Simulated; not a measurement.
# A series of single points on TaN

System: TaN (6 atoms in the cell).
Method: DFT, LDA, all-electron LAPW, scalar-relativistic, no spin polarisation.

The 6 runs differ only in the geometry, by a strain of the cell at fixed fractional positions. Against run 4, the strain is εzz = η. The structure derives from an entry of the Crystallography Open Database.

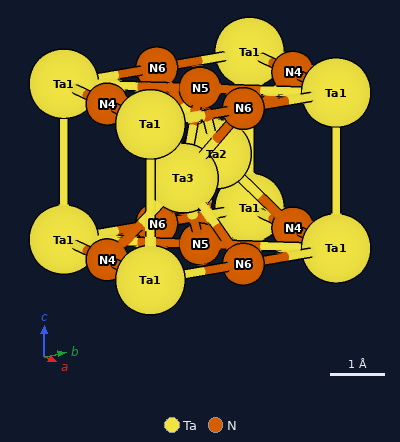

Figure 1. The structure of run 4 (ball-and-stick view of the cell of the calculation, seen slightly off an axis; atoms are numbered from 1 in the order of the input).

## Input of run 4
```yaml
crystal:
  lattice:
    - [5.1849992558, 0.0, 0.0]
    - [-2.5924996279, 4.4903410741, 0.0]
    - [0.0, 0.0, 2.93708]
  atoms:
    - { symbol: Ta, position: [0.0, 0.0, 0.0] }
    - { symbol: Ta, position: [0.3333333333, 0.6666666667, 0.5] }
    - { symbol: Ta, position: [0.6666666667, 0.3333333333, 0.5] }
    - { symbol: "N", position: [0.5, 0.0, 0.0] }
    - { symbol: "N", position: [0.5, 0.5, 0.0] }
    - { symbol: "N", position: [0.0, 0.5, 0.0] }
kpoints:
  mp_grid: { grid: [5, 5, 8] }
  band_path:
    path:
      - [0.0, 0.0, 0.0]
      - [0.5, 0.0, 0.0]
      - [0.3333333333, 0.3333333333, 0.0]
      - [0.0, 0.0, 0.0]
      - [0.0, 0.0, 0.5]
      - [0.5, 0.0, 0.5]
      - [0.3333333333, 0.3333333333, 0.5]
      - [0.0, 0.0, 0.5]
      - [0.5, 0.0, 0.5]
    npoints: 5
scf:
  occupations: { method: fermi_dirac, width: 0.03 }
hamiltonian:
  xc: lda
  pseudopotentials: { kind: all_electron, lapw: { basis_error: 0.0005 } }
output:
  forces: true
  stress: true
  eigenvalues: true
```

Command:
```bash
dft run input.yaml --threads 2 --pin off --max-ram 8192MiB --backend cpu --events-out ev --progress --plain --runs-dir out
```

Lattice vectors (Å) and fractional positions of run 4:
```
   5.184999    0.000000    0.000000
  -2.592500    4.490341    0.000000
   0.000000    0.000000    2.937080
Ta  0.000000  0.000000  0.000000
Ta  0.333333  0.666667  0.500000
Ta  0.666667  0.333333  0.500000
N   0.500000  0.000000  0.000000
N   0.500000  0.500000  0.000000
N   0.000000  0.500000  0.000000
```

Run 5 differs from it as follows:
```diff
-    - [0.0, 0.0, 2.93708]
+    - [0.0, 0.0, 2.96616]
```

## Results, with one run withheld

```tsv
run	strain parameter η (%)	free energy per atom, from the lowest run given (meV)	pressure (GPa)
1	−3.9604	13.16	8.22
2	−2.9703	3.53	3.59
3	−1.9802	0.00	−0.73
4	0.0000	9.13	−8.57
5	0.9901	?	?
6	1.9802	38.14	−15.48
```

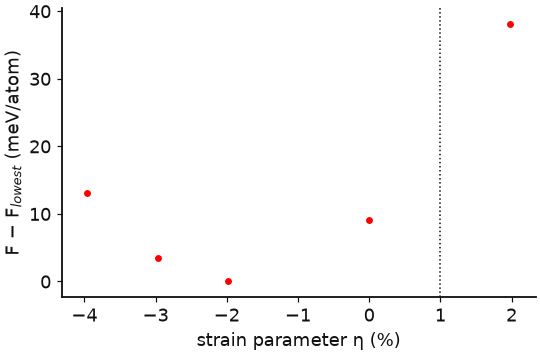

Figure 2. Free energy per atom of the runs given; the dotted line marks run 5.

Fit the runs given and predict run 5.

A cubic polynomial in the coordinate, fitted to the 5 runs given, misses them by at most 0.05 meV per atom. With x = η + 1.3861, it reads F = 0.47564 + 2.5434 x + 2.7558 x² − 0.055819 x³ (meV per atom). At run 5 it gives 21.33 meV per atom, and the run itself gives 21.26. The fit has its minimum at η = −1.8413 %.

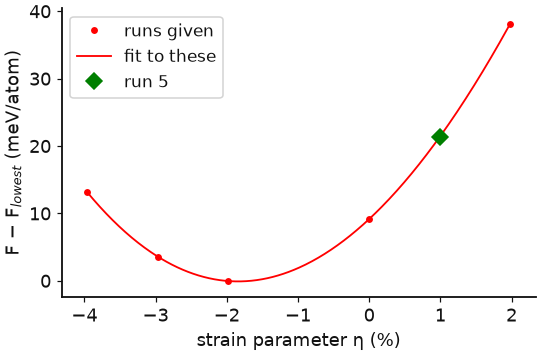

Figure 3. The fit and the withheld run.

## Output, shortened to warnings, some set-up lines, iterations and results (run 5)
```
Basis set: ecut = 427.6193945656223 eV, 1349 PW (Γ), exchange–correlation at level 2
Symmetry: 24 space group operations
k-points: 25 of 200
Initial density: superposition of atomic densities (chi_scale 0.1, normalization cell, long waves kept (reshape's long-wave potential 0.03 eV rms))
[...]
SCF iter   1: F=—  HF=-1277411.339872 eV  |F-HF|=—  |Δ(HF+E_count)|=         —  Δρ=1.44e-1  dr2=1.84e1  ethr=1.18e-2  ⟨swp⟩=2.0  Hψ=14411  notcnv=0
SCF iter   2: F=—  HF=-1277405.250313 eV  |F-HF|=—  |Δ(HF+E_count)|=    6.09e0  Δρ=3.30e-2  dr2=6.55e-1  ethr=4.20e-4  ⟨swp⟩=2.0  Hψ=11845  notcnv=0
SCF iter   3: F=—  HF=-1277404.699566 eV  |F-HF|=—  |Δ(HF+E_count)|=   5.51e-1  Δρ=2.79e-2  dr2=6.69e-1  ethr=4.20e-4  ⟨swp⟩=3.0  Hψ=7555  notcnv=0
SCF iter   4: F=—  HF=-1277404.613177 eV  |F-HF|=—  |Δ(HF+E_count)|=         —  Δρ=8.38e-3  dr2=1.02e-1  ethr=4.20e-4  ⟨swp⟩=2.0  Hψ=7087  notcnv=0
SCF iter   5: F=—  HF=-1277404.535276 eV  |F-HF|=—  |Δ(HF+E_count)|=   7.79e-2  Δρ=3.66e-3  dr2=9.59e-3  ethr=6.55e-5  ⟨swp⟩=2.0  Hψ=7383  notcnv=0
SCF iter   6: F=—  HF=-1277404.534412 eV  |F-HF|=—  |Δ(HF+E_count)|=   8.64e-4  Δρ=1.56e-3  dr2=2.83e-3  ethr=6.15e-6  ⟨swp⟩=2.0  Hψ=7045  notcnv=0
SCF iter   7: F=—  HF=-1277404.531285 eV  |F-HF|=—  |Δ(HF+E_count)|=   3.13e-3  Δρ=1.11e-3  dr2=1.40e-3  ethr=1.81e-6  ⟨swp⟩=2.0  Hψ=7028  notcnv=0
SCF iter   8: F=—  HF=-1277404.530908 eV  |F-HF|=—  |Δ(HF+E_count)|=   3.78e-4  Δρ=3.38e-4  dr2=9.77e-5  ethr=8.96e-7  ⟨swp⟩=2.0  Hψ=7028  notcnv=0
SCF iter   9: F=—  HF=-1277404.530894 eV  |F-HF|=—  |Δ(HF+E_count)|=   1.35e-5  Δρ=1.96e-4  dr2=2.81e-5  ethr=6.26e-8  ⟨swp⟩=2.0  Hψ=7028  notcnv=0
SCF iter  10: F=—  HF=-1277404.530884 eV  |F-HF|=—  |Δ(HF+E_count)|=   1.03e-5  Δρ=3.82e-5  dr2=9.64e-7  ethr=1.80e-8  ⟨swp⟩=2.0  Hψ=7028  notcnv=0
SCF iter  11: F=—  HF=-1277404.530884 eV  |F-HF|=—  |Δ(HF+E_count)|=   4.68e-8  Δρ=2.20e-5  dr2=4.45e-7  ethr=6.18e-10  ⟨swp⟩=2.0  Hψ=7029  notcnv=0
SCF iter  12: F=-1277404.530884 eV  HF=-1277404.530884 eV  |F-HF|=1.33e-8  |Δ(HF+E_count)|=   1.69e-7  Δρ=3.81e-6  dr2=1.12e-8  ethr=2.85e-10  ⟨swp⟩=2.1  Hψ=7030  notcnv=0
SCF 1 converged in 12 iterations: F = -1277404.530884 eV  dr2 = 1.12e-8
NSCF: frozen V_eff on 41 k-points
SCF converged after 12 iterations
Free energy (F): -1277404.530884 eV
Harris-Foulkes:  -1277404.530884 eV  (|F-HF|=1.33e-8)
Internal energy: -1277404.529909 eV  (E = F + TS)
E sigma→0 (E₀):  -1277404.530396 eV
Entropy (-TS):   -0.000974 eV (-0.162 meV/atom)
Fermi energy:    23.712810 eV
--- Per-component energies (eV) ---
  E_band       = -17542.607132
  E_kinetic    = 1425002.985735
  E_xc         = -25648.373545
  E_electrostatic = -2676759.142100  (all electrons and nuclei)
  E_smearing   = -0.000974  (= −TS)
  E_closure    = 0.000000  (closes the sum)
  E_atoms      = -1277339.245726  (free atoms, spherical and without spin; not in F)
  Σ components = -1277404.530884   (vs F -1277404.530884, Δ=0.00e0)
  Basis errors (estimates in eV, not in F): energy 2.0e-4 per atom: plane waves 1.8e-4 (1.0e-4 summed), levels above the bands 1.2e-150, relativity 1.3e-8, radial functions 2.0e-5, core shells 6.9e-11; eigenvalues (radial functions only) 1.5e-6; not estimated: angular momenta, meshes, grids; target …
--- Forces (eV/Å), atoms counted from 1 ---
  atom   1  Ta     0.00000000     0.00000000     0.00000000
  atom   2  Ta    -0.00000000    -0.00000000    -0.00000000
  atom   3  Ta     0.00000000     0.00000000     0.00000000
  atom   4  N      0.00000000    -0.00000000    -0.00000000
  atom   5  N      0.00000000     0.00000000    -0.00000000
  atom   6  N      0.00000000     0.00000000     0.00000000
  max |Σ_I F_I| component: 1.85e-17 eV/Å
--- Stress (GPa, compression-positive) ---
       -7.877415      -0.000000      -0.000000
        0.000000      -7.877415       0.000000
       -0.000000       0.000000     -20.667011
  P = ⅓ Tr σ = -12.1406 GPa (-121.406 kbar)
```

Notes: Spin–orbit coupling is left out, which matters for Ta.

Run times: 6 timed runs behind this (inputs of 6 atoms) took 1.7 to 1.9 min of wall time each (median 1.8 min), on 2 threads of Arm Neoverse V1. The hosts were shared with other jobs. The program was a development build.
